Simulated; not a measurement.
## Electronic structure of C in real space

Input

```
crystal:
  lattice:
    - [0.0, 1.7678801566, 1.7678801566]
    - [1.7857375319, -0.0178573753, 1.7857375319]
    - [1.7857375319, 1.7857375319, -0.0178573753]
  atoms:
    - { symbol: C, position: [0.5, 0.5, 0.5] }
    - { symbol: C, position: [0.75, 0.75, 0.75] }
basis:
  ecutwfc: 420
kpoints:
  mp_grid: { grid: [12, 12, 12] }
hamiltonian:
  xc: pbe
scf:
  occupations: { method: gaussian, width: 0.05 }
output:
  forces: true
  stress: true
  eigenvalues: true
  write_density: true
  write_potential: true
  elf: true
  volumetric_format: npy
```

Run with:

```sh
dft run input.yaml --threads 1 --pin off --max-ram 2560MiB --backend cpu --events-out ev --progress --plain --runs-dir out
```

Below, planes, directions and counts refer to the conventional cell (a = 2.50 Å, b = 2.55 Å, c = 3.57 Å, α = 90.00°, β = 90.00°, γ = 90.00°).

Space group Imma; changed on purpose from its base cell (strain -0.0200 x Voigt [0, 0, 0, 1, 0, 0], atoms carried along).

Method: DFT PBE, scalar-relativistic, plane waves, PAW.

The density is the valence pseudo-density of a PAW calculation; it isn't the true density close to the nuclei.

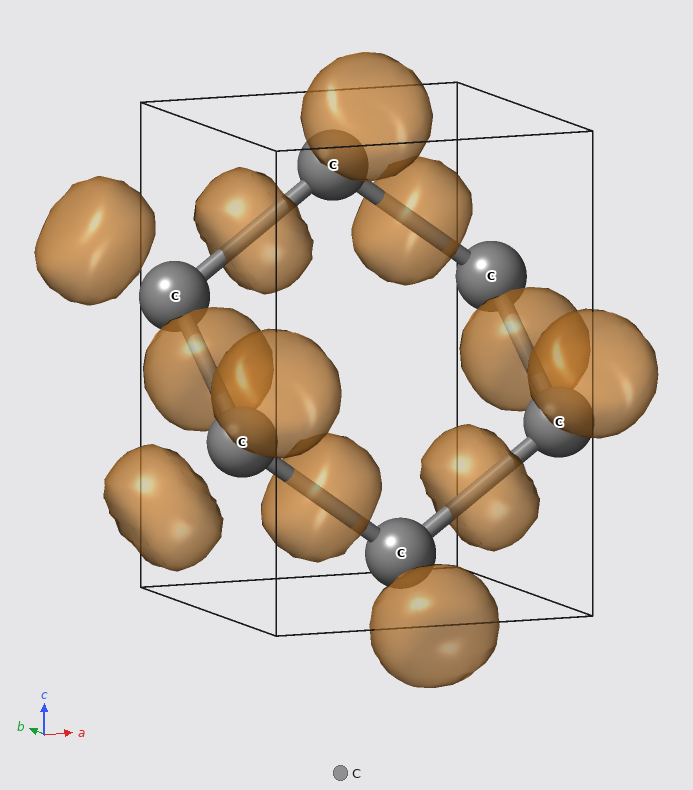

Figure 1. Isosurface of the electron localisation function at 0.75 (orange), seen slightly off an axis. Only the valence region is drawn (cores and ρ < 0.01 e/Å³ removed). Sticks mark near contacts.

Identify the bonds, lone pairs and shells in this picture.

Answer. The surface consists of eight regions between bonded C–C atoms (shared pairs), counted in one cell of 4 atoms. Any copies at cell faces, edges or corners count once.


C–C (1.54 Å): the ELF peaks at about 0.95 between the atoms (localised, covalent bonding).

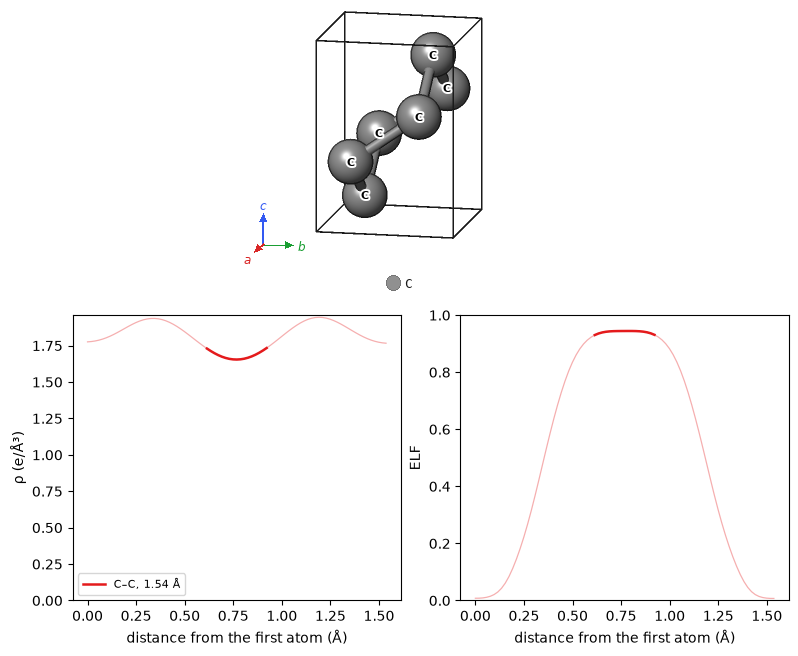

Figure 2. Valence electron density and electron localisation function along straight lines between neighbouring atoms. Thin, pale parts lie inside the atomic spheres. The structure is drawn too.

What can be read from the curves?

Answer. C–C (1.54 Å): ρ at the midpoint is about 1.7 e/Å³; the ELF peaks at about 0.95 between the atoms: localised, covalent bonding.

Metal or insulator at this level of theory?

Answer. It is gapped, with a Kohn–Sham gap of 4.1 eV at the computed k-points (the band edges may lie off the mesh, which would make the gap smaller).

Run time: the PBE single point behind this (2 atoms in its input) took 2.1 s of wall time on one thread of Arm Neoverse V2, with a peak memory of 0.28 GiB. The host was shared, and the program was a development build.
